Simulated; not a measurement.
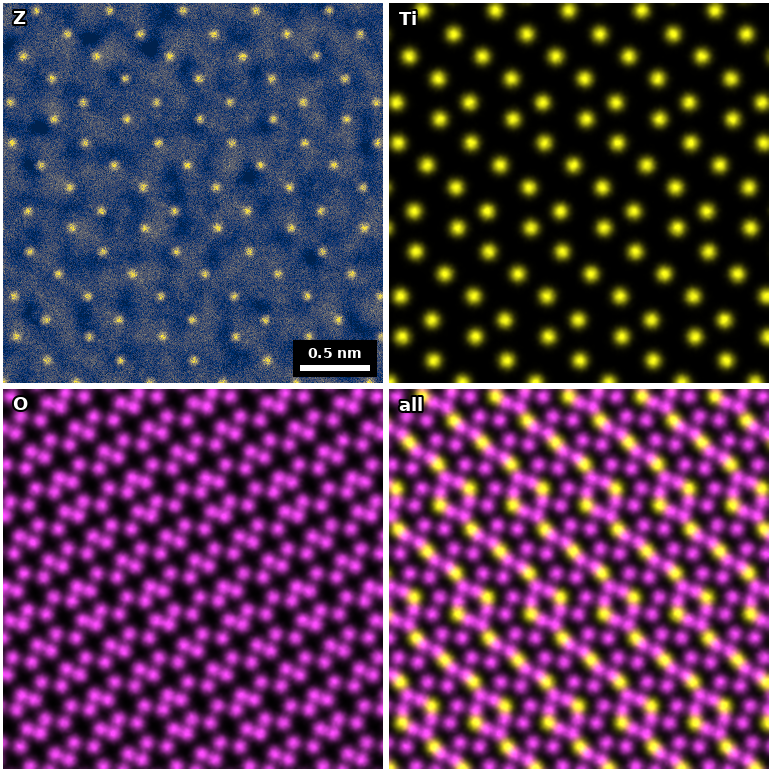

A crystal along [010]. Panel Z: Simulated incoherent Z contrast: every atom adds Z^1.8 spread by a probe of 0.50 Å full width; channelling and multiple scattering are left out. The probe carries 15 % of its weight in a tail 2.5 times as wide. The display is stretched by a gamma of 0.8; percentages refer to the linear signal. Shot noise and the speckle of an amorphous layer were added. The other panels are simulated element maps (the number of atoms of one element along the beam, blurred by 0.9 Å, with counting noise; each on its own scale, no channelling); the last overlays them.

### Describe the distribution of the elements over the columns.

The projected cell (5.31 × 8.00 Å, 99°) holds 23 columns: 18 of O and 5 of Ti. No column is shared by two of the mapped elements. The brightest columns of the Z-contrast image hold Ti.

The crystal is Ti₅O₉ (P-1, No. 2). Model: the end point of a relaxation with DFT PBE, scalar-relativistic, plane waves, PAW.

The PBE cell relaxation behind this (28 atoms in its input) needed 37 min of wall time on 8 threads of Arm Neoverse V1, with a peak memory of 8.1 GiB. The host was shared, and the program was a development build.
